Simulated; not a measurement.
## Hf$_{2}$Si: a changed input and its effect

System: Hf$_{2}$Si (6 atoms in the cell).
Method of the first run: DFT PBEsol, scalar-relativistic, plane waves, PAW, no spin polarisation.

The structure derives from a Materials Project entry. Text and figures count atoms from 1; the logs count them from 0 in places.

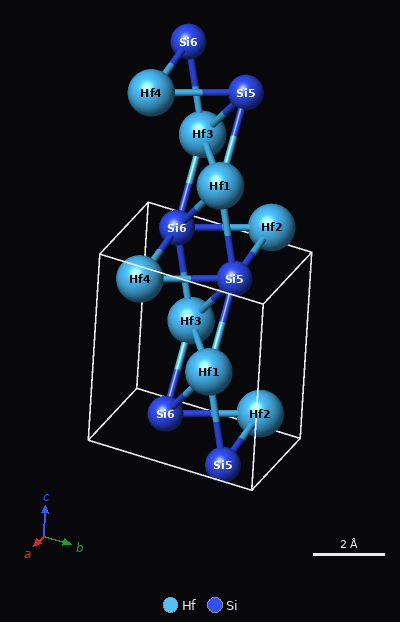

**Figure 1.** The input geometry (ball-and-stick view of the cell of the calculation, repeated 1 × 1 × 2, seen slightly off an axis; atoms are numbered from 1 in the order of the input). An atom can appear more than once, as a periodic image.

### The input, the first run
```yaml
crystal:
  lattice:
    - [-3.275352224, 3.275352224, 2.582823393]
    - [3.275352224, -3.275352224, 2.582823393]
    - [3.275352224, 3.275352224, -2.582823393]
  atoms:
    - { symbol: Hf, position: [0.84351362, 0.65648638, 0.5] }
    - { symbol: Hf, position: [0.34351362, 0.84351362, 0.18702724] }
    - { symbol: Hf, position: [0.15648638, 0.34351362, 0.5] }
    - { symbol: Hf, position: [0.65648638, 0.15648638, 0.81297276] }
    - { symbol: Si, position: [0.75, 0.75, 0.0] }
    - { symbol: Si, position: [0.25, 0.25, 0.0] }
basis:
  ecutwfc: 420
kpoints:
  mp_grid: { grid: [4, 4, 4] }
hamiltonian:
  xc: pbesol
scf:
  occupations: { method: gaussian, width: 0.1 }
output:
  forces: true
  stress: true
  eigenvalues: true
```

Command:
```bash
dft run input.yaml --threads 1 --pin off --max-ram 2560MiB --backend cpu --events-out ev --progress --plain --runs-dir out
```

Hardware: 1 thread of Intel Xeon @ 2.70GHz, 189 GiB of memory available, shared host.

### Output, shortened to warnings, some set-up lines, iterations and results (the first run)
```
Basis set: ecut = 420 eV, 2153 PW (Γ), exchange–correlation on 72×72×72 points (8 copies of the dense FFT grid, shifted against one another)
Symmetry: 16 space group operations
k-points: 13 of 64
Initial density: superposition of atomic densities (neutral atoms: chi_scale 0, normalization atom), corrected by the library's trained network
[...]
SCF iter   1: F=—  HF=-63639.884688 eV  |F-HF|=—  |Δ(HF+E_count)|=         —  Δρ=4.35e-3  dr2=3.09e-2  ethr=1.77e-3  ⟨swp⟩=5.4  Hψ=2947  notcnv=0  defer=7
SCF iter   2: F=—  HF=-63639.880953 eV  |F-HF|=—  |Δ(HF+E_count)|=   3.74e-3  Δρ=2.64e-3  dr2=1.36e-2  ethr=2.76e-5  ⟨swp⟩=1.9  Hψ=1062  notcnv=0  defer=9
SCF iter   3: F=—  HF=-63639.878793 eV  |F-HF|=—  |Δ(HF+E_count)|=   2.16e-3  Δρ=7.09e-4  dr2=7.73e-4  ethr=1.21e-5  ⟨swp⟩=2.0  Hψ=1324  notcnv=0  defer=9
SCF iter   4: F=—  HF=-63639.877945 eV  |F-HF|=—  |Δ(HF+E_count)|=   8.48e-4  Δρ=3.87e-4  dr2=1.35e-4  ethr=6.90e-7  ⟨swp⟩=2.0  Hψ=1545  notcnv=0  defer=9
SCF iter   5: F=—  HF=-63639.877899 eV  |F-HF|=—  |Δ(HF+E_count)|=   4.61e-5  Δρ=1.10e-4  dr2=2.34e-5  ethr=1.21e-7  ⟨swp⟩=2.1  Hψ=1484  notcnv=0  defer=9
SCF iter   6: F=—  HF=-63639.877878 eV  |F-HF|=—  |Δ(HF+E_count)|=   2.12e-5  Δρ=2.40e-5  dr2=5.72e-7  ethr=2.09e-8  ⟨swp⟩=2.0  Hψ=1015  notcnv=0  defer=9
SCF iter   7: F=-63639.877877 eV  HF=-63639.877878 eV  |F-HF|=6.00e-8  |Δ(HF+E_count)|=   3.69e-8  Δρ=4.86e-6  dr2=2.17e-8  ethr=8.93e-11  ⟨swp⟩=10.7  Hψ=4575  notcnv=0
SCF 1 converged in 7 iterations: F = -63639.877877 eV  dr2 = 2.17e-8
SCF converged after 7 iterations
Free energy (F): -63639.877877 eV
Harris-Foulkes:  -63639.877878 eV  (|F-HF|=6.00e-8)
Internal energy: -63639.863685 eV  (E = F + TS)
E sigma→0 (E₀):  -63639.870781 eV
Entropy (-TS):   -0.014192 eV (-2.365 meV/atom)
Fermi energy:    18.148433 eV
--- Per-component energies (eV) ---
  E_band       = 123.214961
  E_kinetic    = 1781.065079
  E_local      = -22140.614933  (includes V_loc(G=0)·N_el)
  E_nonlocal   = -4903.469087
  E_hartree    = 10436.581629
  E_xc         = -1303.770181
  E_vxc        = -1162.325237  (∫ρ·V_xc dr)
  E_paw        = -28225.787791  (= ΣΔE_a)
  E_vpaw       = 5675.392399  (= ΣTr[D̂ρ^β])
  E_aug_tail   = 0.000006  (compensation charges beyond the density's cutoff)
  E_ewald      = -19288.935894
  E_core_change = 5.067488  (= ΣΔE_core)
  E_smearing   = -0.014192  (= −TS)
  E_closure    = -0.000000  (closes the sum)
  Σ components = -63639.877877   (vs F -63639.877877, Δ=0.00e0)
--- Forces (eV/Å), atoms counted from 1 ---
  atom   1  Hf     0.07162612    -0.07162612     0.00000000
  atom   2  Hf    -0.07162612    -0.07162612     0.00000000
  atom   3  Hf    -0.07162612     0.07162612     0.00000000
  atom   4  Hf     0.07162612     0.07162612     0.00000000
  atom   5  Si    -0.00000000     0.00000000     0.00000000
  atom   6  Si     0.00000000    -0.00000000     0.00000000
  max |Σ_I F_I| component: 4.16e-17 eV/Å
--- Stress (GPa, compression-positive) ---
       -2.972285       0.000000      -0.000000
        0.000000      -2.972285       0.000000
       -0.000000       0.000000      -1.480932
  P = ⅓ Tr σ = -2.4752 GPa (-24.752 kbar)
```

The second run used a changed input.

### The two runs side by side

| quantity | the first run | the second run |
| --- | --- | --- |
| outcome | converged | converged |
| free energy per atom (eV) | −10606.6463 | −10606.6431 |
| energy per atom, smearing taken to zero (eV) | −10606.6451 | −10606.6422 |
| gap on the mesh (eV) | 0.00 | 0.00 |
| pressure (GPa) | −2.48 | −2.40 |
| largest force (eV/Å) | 0.101 | 0.044 |
| SCF iterations | 7 | 7 |
| irreducible k-points | 13 | 102 |
| plane waves at Γ | 2153 | 2153 |
| wall time (shared host) | 8 s | 59 s |

Which change of the input explains these differences?

The change (lines with − go, lines with + come):
```diff
-  mp_grid: { grid: [4, 4, 4] }
+  mp_grid: { grid: [10, 10, 10] }
+  populations: true
```

The free energy of the second run is 3.2 meV per atom higher, which measures how much it depends on this numerical setting. The largest force goes from 0.101 to 0.044 eV/Å. The number of SCF iterations is the same. The irreducible k-points go from 13 to 102. On the same kind of shared host the second run took about 7.4 times as long.

### Output, shortened to warnings, some set-up lines, iterations and results (the second run)
```
Basis set: ecut = 420 eV, 2153 PW (Γ), exchange–correlation on 72×72×72 points (8 copies of the dense FFT grid, shifted against one another)
Symmetry: 16 space group operations
k-points: 102 of 1000
Initial density: superposition of atomic densities (neutral atoms: chi_scale 0, normalization atom), corrected by the library's trained network
[...]
SCF iter   1: F=—  HF=-63639.861976 eV  |F-HF|=—  |Δ(HF+E_count)|=         —  Δρ=4.01e-3  dr2=1.75e-2  ethr=1.77e-3  ⟨swp⟩=5.4  Hψ=23380  notcnv=0  defer=46
SCF iter   2: F=—  HF=-63639.860226 eV  |F-HF|=—  |Δ(HF+E_count)|=   1.75e-3  Δρ=2.37e-3  dr2=7.42e-3  ethr=1.56e-5  ⟨swp⟩=2.0  Hψ=8398  notcnv=0  defer=60
SCF iter   3: F=—  HF=-63639.859362 eV  |F-HF|=—  |Δ(HF+E_count)|=   8.64e-4  Δρ=6.10e-4  dr2=5.26e-4  ethr=6.63e-6  ⟨swp⟩=2.0  Hψ=10411  notcnv=0  defer=60
SCF iter   4: F=—  HF=-63639.858858 eV  |F-HF|=—  |Δ(HF+E_count)|=   5.04e-4  Δρ=3.13e-4  dr2=9.30e-5  ethr=4.70e-7  ⟨swp⟩=2.0  Hψ=12098  notcnv=0  defer=60
SCF iter   5: F=—  HF=-63639.858815 eV  |F-HF|=—  |Δ(HF+E_count)|=   4.22e-5  Δρ=9.21e-5  dr2=1.44e-5  ethr=8.31e-8  ⟨swp⟩=2.0  Hψ=11648  notcnv=0  defer=60
SCF iter   6: F=—  HF=-63639.858811 eV  |F-HF|=—  |Δ(HF+E_count)|=   4.47e-6  Δρ=2.09e-5  dr2=4.03e-7  ethr=1.28e-8  ⟨swp⟩=2.0  Hψ=8052  notcnv=0  defer=60
SCF iter   7: F=-63639.858811 eV  HF=-63639.858811 eV  |F-HF|=2.47e-8  |Δ(HF+E_count)|=   2.30e-8  Δρ=3.98e-6  dr2=1.92e-8  ethr=8.93e-11  ⟨swp⟩=10.6  Hψ=35053  notcnv=0
SCF 1 converged in 7 iterations: F = -63639.858811 eV  dr2 = 1.92e-8
SCF converged after 7 iterations
Free energy (F): -63639.858811 eV
Harris-Foulkes:  -63639.858811 eV  (|F-HF|=2.47e-8)
Internal energy: -63639.847160 eV  (E = F + TS)
E sigma→0 (E₀):  -63639.852985 eV
Entropy (-TS):   -0.011651 eV (-1.942 meV/atom)
Fermi energy:    18.224068 eV
--- Per-component energies (eV) ---
  E_band       = 123.938495
  E_kinetic    = 1781.108678
  E_local      = -22141.368241  (includes V_loc(G=0)·N_el)
  E_nonlocal   = -4903.438476
  E_hartree    = 10437.351898
  E_xc         = -1303.793224
  E_vxc        = -1162.349924  (∫ρ·V_xc dr)
  E_paw        = -28225.839393  (= ΣΔE_a)
  E_vpaw       = 5675.274612  (= ΣTr[D̂ρ^β])
  E_aug_tail   = 0.000006  (compensation charges beyond the density's cutoff)
  E_ewald      = -19288.935894
  E_core_change = 5.067488  (= ΣΔE_core)
  E_smearing   = -0.011651  (= −TS)
  E_closure    = -0.000000  (closes the sum)
  Σ components = -63639.858811   (vs F -63639.858811, Δ=0.00e0)
--- Forces (eV/Å), atoms counted from 1 ---
  atom   1  Hf     0.03103747    -0.03103747     0.00000000
  atom   2  Hf    -0.03103747    -0.03103747    -0.00000000
  atom   3  Hf    -0.03103747     0.03103747     0.00000000
  atom   4  Hf     0.03103747     0.03103747     0.00000000
  atom   5  Si     0.00000000     0.00000000     0.00000000
  atom   6  Si    -0.00000000     0.00000000     0.00000000
  max |Σ_I F_I| component: 6.25e-17 eV/Å
--- Stress (GPa, compression-positive) ---
       -2.475625       0.000000       0.000000
        0.000000      -2.475625       0.000000
        0.000000       0.000000      -2.241165
  P = ⅓ Tr σ = -2.3975 GPa (-23.975 kbar)
--- Löwdin populations: 6 sites ---
  site symbol       q [e]
     0     Hf     25.8003
     1     Hf     25.8003
     2     Hf     25.8003
     3     Hf     25.8003
     4     Si      4.2172
     5     Si      4.2172
  spilling = 0.003253 (of n_electrons = 112.000000)
```

For both runs: Spin–orbit coupling is left out, which matters for Hf.
